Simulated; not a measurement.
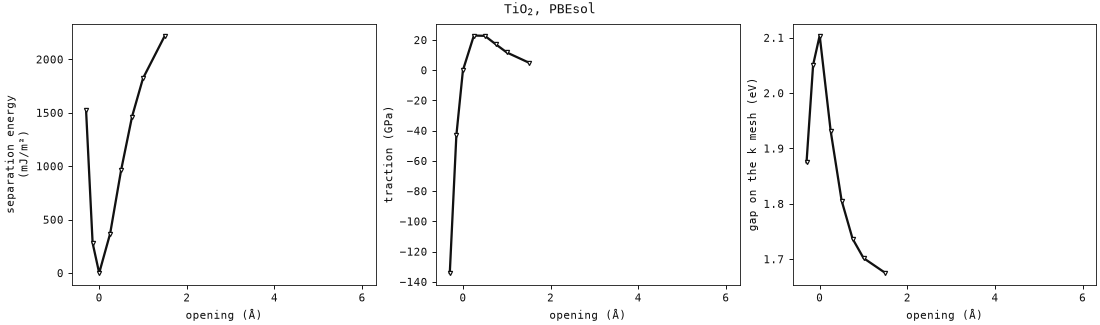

The picture above shows the separation energy, traction and gap on the k mesh against opening for TiO₂, space group I4_1/amd (No. 141).

Starting cell:
```
CELL_PARAMETERS angstrom
-3.77067 0.00000 0.00000
0.00000 -3.77067 0.00000
0.00000 0.00000 9.54634
ATOMIC_POSITIONS crystal
Ti 0.00000 0.00000 0.87500
Ti 0.50000 0.50000 0.37500
Ti 0.50000 0.00000 0.62500
Ti 0.00000 0.50000 0.12500
O 0.50000 0.50000 0.58262
O 0.00000 0.00000 0.08262
O 0.50000 0.00000 0.83262
O 0.00000 0.50000 0.33262
O 0.50000 0.00000 0.41738
O 0.00000 0.50000 0.91738
O 0.50000 0.50000 0.16738
O 0.00000 0.00000 0.66738
```

Calculation: rigid opening of a crystal across a plane by lengthening cell vector c along the normal, one cut a cell, unrelaxed, by plane-wave density functional theory with PAW datasets, free energies less that of the undisturbed cell; scalar-relativistic. Level: PBEsol, no spin polarisation.

wave cutoff 420 eV; k mesh 7×7×3; occupations Gaussian; smearing width 0.05 eV; k shift (0, 0, 0) (mesh steps); start relaxed; height of the cut 0 (fraction of cell vector c).

The points at opening 2.00 Å, 3.00 Å, 4.50 Å and 6.00 Å are left out of the plot. What values does the calculation give there?

```
opening (Å)  separation energy (mJ/m²)  traction (GPa)  gap on the k mesh (eV)
       2.00                     2390.4               2                   1.663
       3.00                     2485.6               0                   1.657
       4.50                     2504.1               0                   1.656
       6.00                     2505.6               0                   1.656
```

Caveats: odd k mesh can miss points on the zone edge.

Timing: 12 of the runs behind this (PBEsol single point; inputs of 12 atoms) needed 6.5 to 16 s of wall time each (median 9.8 s), on 2 threads of Intel Xeon Platinum 8259CL (Skylake/Cascade Lake). Launch command: `dft run input.yaml --threads 2 --pin off --max-ram 5120MiB --backend cpu --events-out ev --progress --plain --runs-dir out`. The hosts were shared, and the program was a development build.
